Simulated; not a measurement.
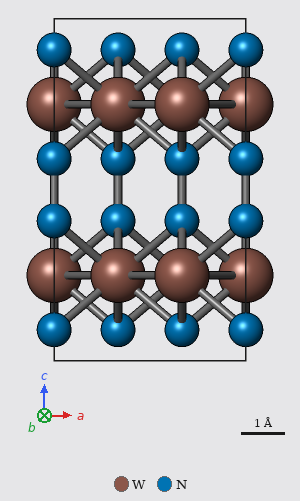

Starting frame of a dynamics run of an 18-atom cell of WN2 (set up in P-6m2). A ball-and-stick model of the simulation cell, seen along the b axis. Bonds to atoms that aren't drawn are left out.

Computed with DFT PBEsol, scalar-relativistic, plane waves, PAW.

The input:
```yaml
crystal:
  lattice:
    - [4.4604161806, -2.5752224826, 0.0]
    - [1.0e-10, 5.1504449652, 0.0]
    - [0.0, 0.0, 7.9552409655]
  atoms:
    - { symbol: W, position: [0.3333333333, 0.3333333333, 0.25] }
    - { symbol: W, position: [0.3333333333, 0.3333333333, 0.75] }
    - { symbol: W, position: [0.0, 0.6666666667, 0.25] }
    - { symbol: W, position: [0.0, 0.6666666667, 0.75] }
    - { symbol: W, position: [0.6666666667, 1.0, 0.25] }
    - { symbol: W, position: [0.6666666667, 1.0, 0.75] }
    - { symbol: "N", position: [0.6666666667, 0.3333333333, 0.40912452] }
    - { symbol: "N", position: [0.6666666667, 0.3333333333, 0.90912452] }
    - { symbol: "N", position: [0.3333333333, 0.6666666667, 0.40912452] }
    - { symbol: "N", position: [0.3333333333, 0.6666666667, 0.90912452] }
    - { symbol: "N", position: [0.0, 0.0, 0.40912452] }
    - { symbol: "N", position: [0.0, 0.0, 0.90912452] }
    - { symbol: "N", position: [0.6666666667, 0.3333333333, 0.09087548] }
    - { symbol: "N", position: [0.6666666667, 0.3333333333, 0.59087548] }
    - { symbol: "N", position: [0.3333333333, 0.6666666667, 0.09087548] }
    - { symbol: "N", position: [0.3333333333, 0.6666666667, 0.59087548] }
    - { symbol: "N", position: [0.0, 0.0, 0.09087548] }
    - { symbol: "N", position: [0.0, 0.0, 0.59087548] }
basis:
  ecutwfc: 420
kpoints:
  mp_grid: { grid: [2, 2, 2], shift: [0.5, 0.5, 0.5] }
hamiltonian:
  xc: pbesol
scf:
  occupations: { method: fermi_dirac, width: 0.1551 }
  lower_state_search: "off"
  convergence: { dr2_threshold: 1.0e-07 }
output:
  forces: true
  stress: true
md:
  timestep: 2.0
  n_steps: 80
  ensemble: nve
  temperature: 1800.0
  initial_velocities: maxwell_boltzmann
  seed: 77023
```

Launched with:
```bash
dft run input.yaml --threads 4 --pin off --max-ram 5120MiB --backend cpu --events-out ev --progress --plain --runs-dir out
```

Predict how the run goes.

Answer. Over the second half the temperature averages 883 K (spread ±107 K). The potential energy in the second half lies on average 113 meV per atom above the first frame. The mean pressure there is −19.2 GPa. Root-mean-square distances from the starting positions over the second half, with the common drift of all atoms taken out: N 0.13 Å, W 0.06 Å. The run lasts only 160 fs, too short to tell vibration from diffusion.

Along the run (each row but the first and the last is the mean over the interval that it begins):

```tsv
time (fs)	potential energy (meV/atom)	T (K)	p (GPa)
0.0	0.0	1800	-22.3
26.0	117.8	846	-18.9
52.0	104.8	952	-20.2
78.0	104.9	951	-19.6
104.0	120.3	826	-18.7
130.0	113.9	878	-19.6
156.0	115.2	869	-18.6
```

The paths of the atoms, magnified 3 times:

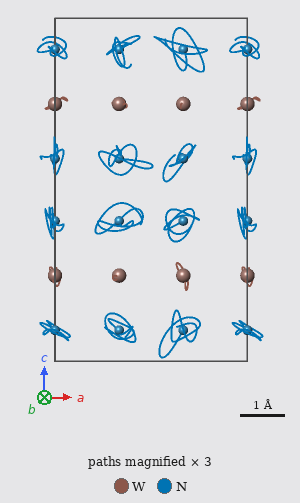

The run took 3.4 min on 4 threads of Arm Neoverse N1, with other jobs on the host, peak memory 0.61 GiB.
